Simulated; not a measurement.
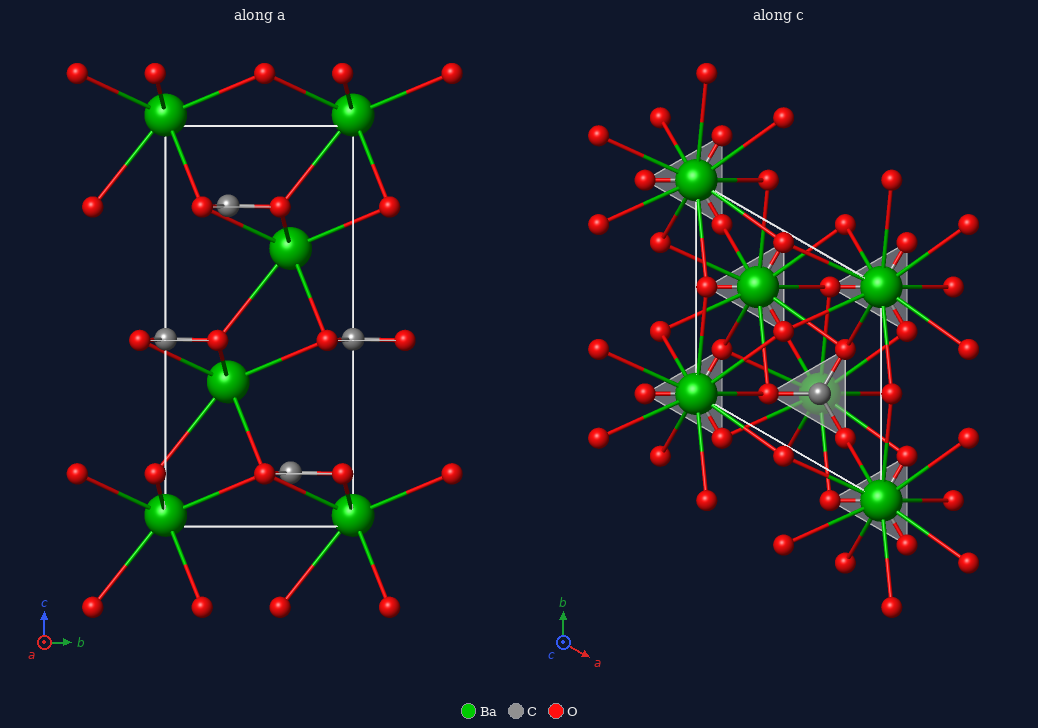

Figure: polyhedral view along the a axis and along the c axis. The parallelepiped is the conventional unit cell. Some neighbours outside the box are added.

BaCO$_{3}$, space group R3m (No. 160), a = 5.11 Å, b = 5.11 Å, c = 9.45 Å, α = 90.00°, β = 90.00°, γ = 120.00°.

Setup: DFT PBEsol, scalar-relativistic, plane waves, PAW; a basis cut at 420 eV, k-points about 0.26 Å⁻¹ apart, Gaussian smearing of 0.05 eV, no spin polarisation.

### How large a gap does the method give, if there is one?

An insulator at this level, with a gap of 4.45 eV on the k-mesh (the true edges may lie between mesh points, so the gap can be somewhat smaller).

### What is the pressure at this volume?

The computed pressure is 16.3 GPa (compressed: it would expand). The stress isn't hydrostatic: its largest component is 24.8 GPa in size.

Starting structure: a structure listed in the Materials Project. The cell was then strained or its atoms displaced on purpose. It was run through an electronic-structure code as a DFT input.

At this level of theory the cell isn't at rest (compressed, at 16 GPa and forces up to 5.2 eV/Å), so its distances can differ from those at equilibrium, the more so the softer the solid.

Timing: the PBEsol single point behind this (5 atoms in its input) took 7.8 s of wall time on one thread (processor not recorded). Launch command: `dft run input.yaml --threads 1 --pin off --max-ram 1228MiB --backend cpu --events-out ev --progress --plain --runs-dir out`. The program was a development build.
